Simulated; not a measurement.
System: HfIr$_{3}$.

Input file:

```
crystal:
  lattice:
    - [3.9421584362, 0.0, 0.0]
    - [0.0, 3.9421584362, 0.0]
    - [0.0, 0.0, 3.9421584362]
  atoms:
    - { symbol: Hf, position: [0.0, 0.0, 0.0] }
    - { symbol: Ir, position: [0.0, 0.5, 0.5] }
    - { symbol: Ir, position: [0.5, 0.0, 0.5] }
    - { symbol: Ir, position: [0.5, 0.5, 0.0] }
basis:
  ecutwfc: 500
kpoints:
  mp_grid: { grid: [12, 12, 12] }
  band_path:
    path:
      - [[0.0, 0.0, 0.0], [0.0, 0.5, 0.0], [0.5, 0.5, 0.0], [0.0, 0.0, 0.0], [0.5, 0.5, 0.5], [0.0, 0.5, 0.0]]
      - [[0.5, 0.5, 0.5], [0.5, 0.5, 0.0]]
    npoints: 14
hamiltonian:
  xc: r2scan
scf:
  occupations: { method: gaussian, width: 0.1 }
  n_extra_bands: 10
output:
  forces: true
  stress: true
  eigenvalues: true
  populations: true
  dos: { projected: true, de: 0.02, nscf_kmesh: { grid: [18, 18, 18] } }
  bader: true
  write_density: true
  write_potential: true
  elf: true
  volumetric_format: npy
```

Command:

```sh
dft run input.yaml --threads 1 --pin off --max-ram 2560MiB --backend cpu --events-out ev --progress --plain --runs-dir out
```

Below, planes, directions and counts refer to the conventional cell (a = 3.94 Å, b = 3.94 Å, c = 3.94 Å, α = 90.00°, β = 90.00°, γ = 90.00°).

Space group Pm-3m; computed without spin polarisation.

Theory: DFT r2SCAN, scalar-relativistic, plane waves, PAW.

**What can the converged valence pseudo-density and electron localisation function tell about the bonding?**

Hf–Ir (2.79 Å): the density is about 0.35 e/Å³ at the midpoint; the ELF is about 0.30 at the midpoint (no localised pair shows between them).
Bader's partition of the density gives Hf +1.90 and Ir −0.63 e.

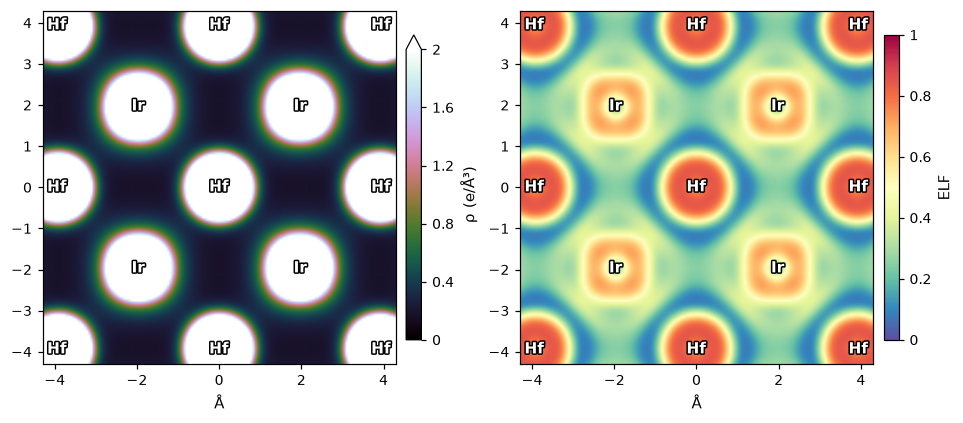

Computed valence pseudo-density and electron localisation function on the (010) plane of the conventional cell, in this order. 

The density is the valence pseudo-density of a PAW calculation; it isn't the true density close to the nuclei.

Run time: a run of the r2SCAN single point behind this (4 atoms in its input) took 1.8 min of wall time on one thread of Arm Neoverse V1. The host was shared with other jobs. The program was a development build.
